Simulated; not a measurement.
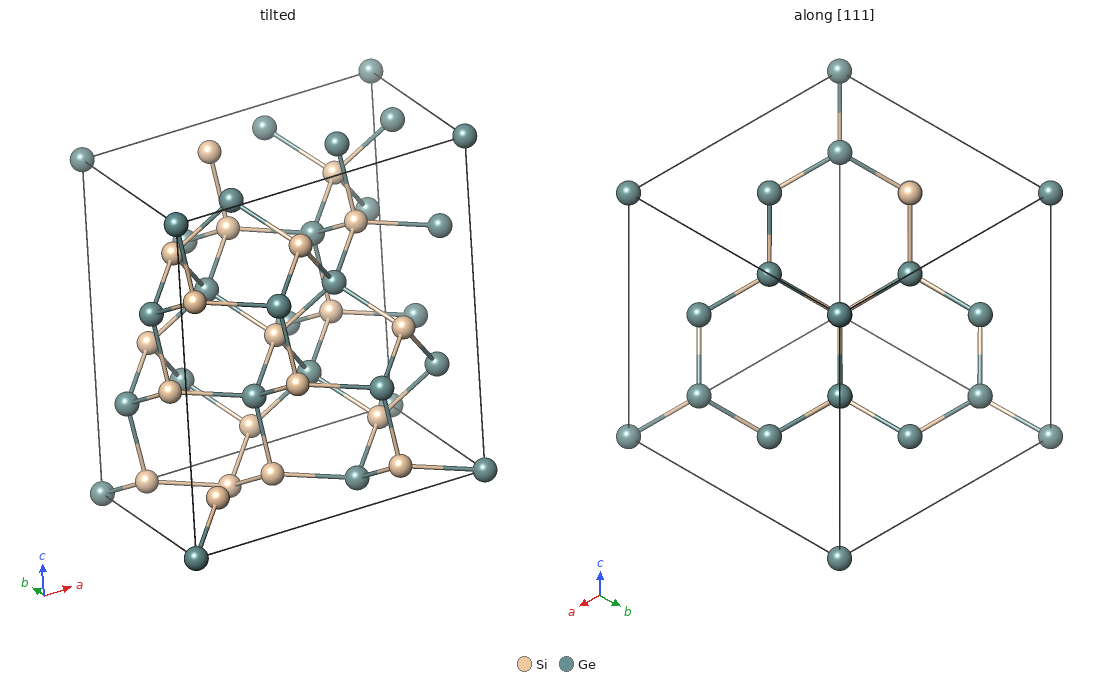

A ball-and-stick picture of a crystal structure, seen slightly off an axis and along [111]. The simulation cell is outlined; an atom on or near a face, edge or corner is repeated at each equivalent position.

Summary of the structure:

The formula is Si19Ge17. Cell content 19 Si, 17 Ge; Z = 1. About every Ge there are four Si in a tetrahedral arrangement. The bonds build a three-dimensional framework.

The structure comes from a structure listed in the Materials Project, repeated into a supercell with a point defect put in. The atoms were relaxed in a fixed cell with DFT PBE, scalar-relativistic, plane waves, PAW.

The PBE relaxation behind this (36 atoms in its input) needed 4.7 min (wall time) on 4 threads of AMD EPYC (Zen 3), with a peak memory of 2.8 GiB. The host was shared with other jobs. The program was a development build.
